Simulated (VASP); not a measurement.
**A series of single points on ZrS**

System: ZrS (Fm-3m, 2 atoms in the cell).
Method: Kohn-Sham DFT of a periodic cell, PBEsol, VASP PAW PBE potentials, recommended, no spin polarisation (VASP 6.6.1).

The 7 runs differ only in the geometry, by an even scaling of the cell at fixed fractional positions. The structure derives from an entry of the Crystallography Open Database.

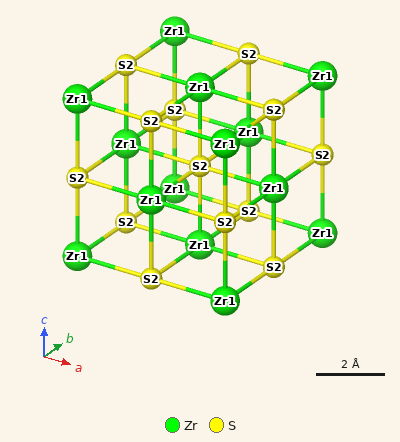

Figure 1. The structure of run 4 (ball-and-stick view of the cell 4 times as large as that of the calculation, set on its symmetry axes, seen at an oblique angle; atoms are numbered from 1 in the order of the input).

**INCAR of run 4**
```
PREC     = Accurate       # precision mode
ENCUT    = 520            # plane-wave cutoff, eV
EDIFF    = 1E-7           # SCF threshold, eV
ISMEAR   = -1             # smearing method
SIGMA    = 0.05           # smearing width, eV
LREAL    = False          # projectors in reciprocal space
LASPH    = True           # aspherical terms in the spheres
NELM     = 80             # most SCF steps
ALGO     = Normal         # electronic algorithm
ISIF     = 2              # what is computed and relaxed
LWAVE    = False          # write WAVECAR
LCHARG   = False          # write CHGCAR
GGA      = PS             # functional
NBANDS   = 16             # bands
```

**KPOINTS of run 4**
```
Automatic mesh
0
Gamma
  9 9 9
```

**POSCAR of run 4**
```
ZrS
1.0
    0.0000000000      2.6250000000      2.6250000000
    2.6250000000      0.0000000000      2.6250000000
    2.6250000000      2.6250000000      0.0000000000
Zr S
1 1
Direct
    0.0000000000      0.0000000000      0.0000000000
    0.5000000000      0.5000000000      0.5000000000
```

Command:
```bash
cat potpaw_PBE.64/Zr_sv/POTCAR potpaw_PBE.64/S/POTCAR > POTCAR
mpirun -np 1 vasp_std > vasp.out
```

Run 3 differs from it as follows:
```diff
-    0.0000000000      2.6250000000      2.6250000000
-    2.6250000000      0.0000000000      2.6250000000
-    2.6250000000      2.6250000000      0.0000000000
+    0.0000000000      2.6073820195      2.6073820195
+    2.6073820195      0.0000000000      2.6073820195
+    2.6073820195      2.6073820195      0.0000000000
```

**Results, with one run withheld**

```tsv
run	volume per atom (Å³)	free energy per atom, from the lowest run given (meV)	pressure (GPa)
1	17.003	1.58	2.23
2	17.364	0.00	−0.94
3	17.726	?	?
4	18.088	16.42	−6.29
5	18.450	33.03	−8.54
6	18.811	54.45	−10.54
7	19.173	80.12	−12.32
```

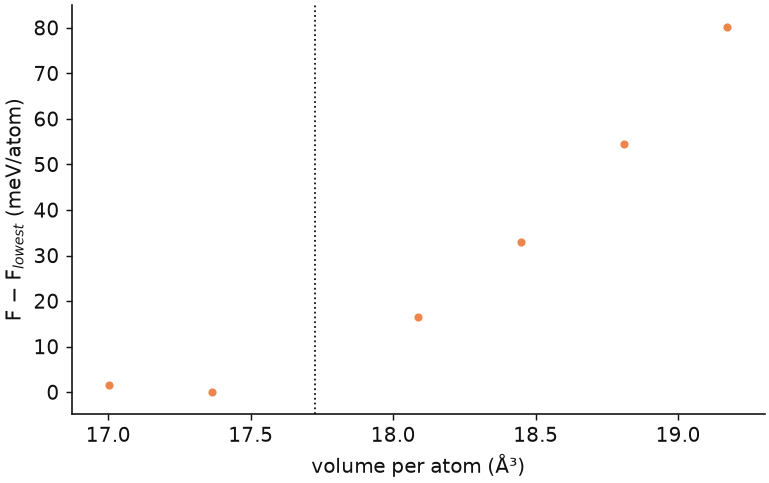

Figure 2. Free energy per atom of the runs given; the dotted line marks run 3.

Estimate the energy of run 3 from the others.

A cubic polynomial in V^(−2/3) (the Birch–Murnaghan form), fitted to the 6 runs given, misses them by at most 0.03 meV per atom. With x = V^(−2/3) − 0.14495 Å⁻², it reads F = 17.706 − 7522.4 x + 7.8011e+05 x² + 1.3823e+06 x³ (meV per atom). At run 3 it gives 5.18 meV per atom, and the run itself gives 5.19. The slope of the fit gives a pressure −dF/dV of −3.69 GPa there, and the run prints −3.77 GPa. The two needn't agree exactly: the fit is approximate, and the printed stress carries an error of its own. The fit has its minimum at 17.263 Å³ per atom, where V d²F/dV² gives 148 GPa: the bulk modulus at this level, since symmetry fixes the shape and the positions.

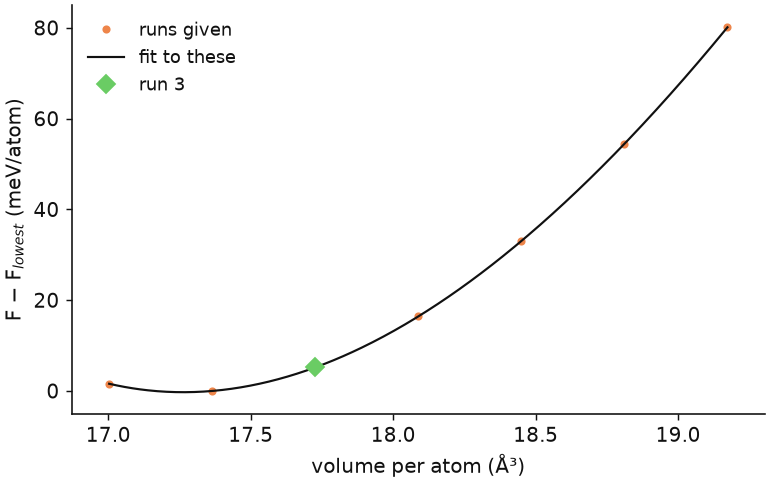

Figure 3. The fit and the withheld run.

**OSZICAR and lines of OUTCAR (run 3)**
```
N       E                     dE             d eps       ncg     rms          rms(c)
DAV:   1     0.122573219806E+03    0.12257E+03   -0.95394E+03  1120   0.110E+03
DAV:   2    -0.121084492708E+02   -0.13468E+03   -0.13054E+03  1496   0.282E+02
DAV:   3    -0.173088507550E+02   -0.52004E+01   -0.51597E+01  1752   0.489E+01
DAV:   4    -0.174099509551E+02   -0.10110E+00   -0.10107E+00  1424   0.616E+00
DAV:   5    -0.174119223865E+02   -0.19714E-02   -0.19713E-02  1640   0.678E-01    0.160E+01
DAV:   6    -0.165446692687E+02    0.86725E+00   -0.18534E+00  1384   0.952E+00    0.724E+00
DAV:   7    -0.165090638689E+02    0.35605E-01   -0.19369E-01  1560   0.284E+00    0.286E+00
DAV:   8    -0.165036317830E+02    0.54321E-02   -0.28387E-02  1336   0.109E+00    0.432E-01
DAV:   9    -0.165031179826E+02    0.51380E-03   -0.44836E-03  1320   0.387E-01    0.189E-01
DAV:  10    -0.165029860636E+02    0.13192E-03   -0.59284E-04  1360   0.229E-01    0.528E-02
DAV:  11    -0.165029768326E+02    0.92310E-05   -0.51146E-05  1384   0.507E-02    0.334E-02
DAV:  12    -0.165029763376E+02    0.49503E-06   -0.28616E-06  1568   0.112E-02    0.554E-03
DAV:  13    -0.165029764454E+02   -0.10785E-06   -0.50371E-07  1384   0.599E-03    0.629E-03
DAV:  14    -0.165029764124E+02    0.32971E-07   -0.33035E-08   744   0.174E-03
   1 F= -.16502976E+02 E0= -.16497274E+02  d E =-.114048E-01
[... from OUTCAR:]
  free energy    TOTEN  =       -16.50297641 eV
  energy without entropy =      -16.49157164  energy(sigma->0) =      -16.49727403
 E-fermi :  10.7927     XC(G=0): -11.5590     alpha+bet :-16.2401
  free  energy   TOTEN  =       -16.5029764124 eV
  energy  without entropy=      -16.4915716388  energy(sigma->0) =      -16.49727403
```

Wall time of the runs with 2 atoms in the input: PBEsol single point, 14 s; PBEsol equation of state (6 runs), 13 to 14 s each. They ran on one MPI rank of Intel Xeon Platinum 8488C (Sapphire Rapids). This isn't a like-for-like benchmark. The hosts were shared with other jobs.
